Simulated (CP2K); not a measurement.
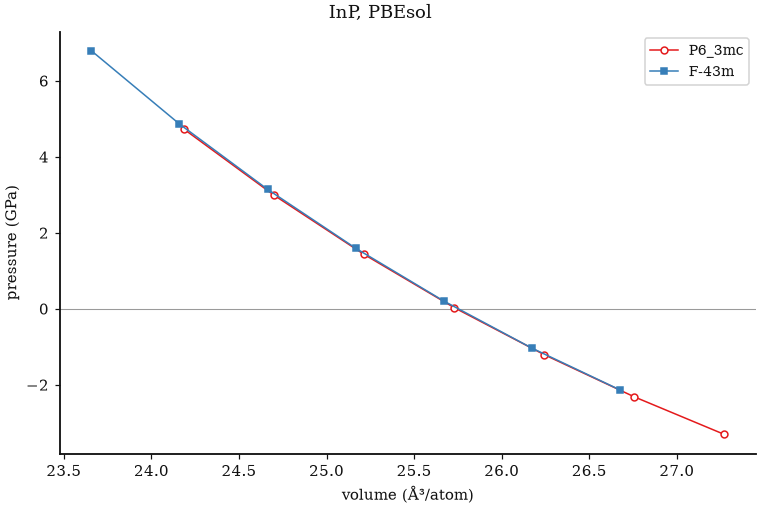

The figure shows the pressure against volume, with one curve for each structure, for InP.

Computed with CP2K 2026.2: DFT in Gaussian orbitals with a plane-wave density, no spin polarisation; energies at scaled volumes of the given cell, shape and fractions fixed, counted from the fit's minimum, third-order Birch-Murnaghan fit. Level: PBEsol.

| setting | value |
| --- | --- |
| occupations | Fermi–Dirac |
| smearing width | 0.05 eV |
| potentials | GTH PBE with UZH TZVP basis |
| density cutoff | 6123 eV |

Settings that differ: P6_3mc: k mesh 7×7×4; F-43m: k mesh 8×8×8.

The numbers behind the figure:

P6_3mc:
```json
{"volume (Å³/atom)": "24.18", "pressure (GPa)": "4.73"}
{"volume (Å³/atom)": "24.70", "pressure (GPa)": "2.99"}
{"volume (Å³/atom)": "25.21", "pressure (GPa)": "1.43"}
{"volume (Å³/atom)": "25.73", "pressure (GPa)": "0.03"}
{"volume (Å³/atom)": "26.24", "pressure (GPa)": "-1.21"}
{"volume (Å³/atom)": "26.76", "pressure (GPa)": "-2.32"}
{"volume (Å³/atom)": "27.27", "pressure (GPa)": "-3.31"}
```

F-43m:
```json
{"volume (Å³/atom)": "23.66", "pressure (GPa)": "6.79"}
{"volume (Å³/atom)": "24.16", "pressure (GPa)": "4.86"}
{"volume (Å³/atom)": "24.66", "pressure (GPa)": "3.14"}
{"volume (Å³/atom)": "25.17", "pressure (GPa)": "1.59"}
{"volume (Å³/atom)": "25.67", "pressure (GPa)": "0.20"}
{"volume (Å³/atom)": "26.17", "pressure (GPa)": "-1.04"}
{"volume (Å³/atom)": "26.68", "pressure (GPa)": "-2.14"}
```

Keep in mind: shape and atomic fractions are frozen while scaling, which makes layered, chain and framework solids too stiff.

Timing: of two timed runs behind this (PBEsol equation of state; inputs of 2 to 4 atoms), the shorter took 2 min of wall time and the longer 10 min, on 1 to 4 threads of Arm Neoverse N1 or Intel Xeon 6975P-C (Granite Rapids). The hosts were shared, so the times are rough.
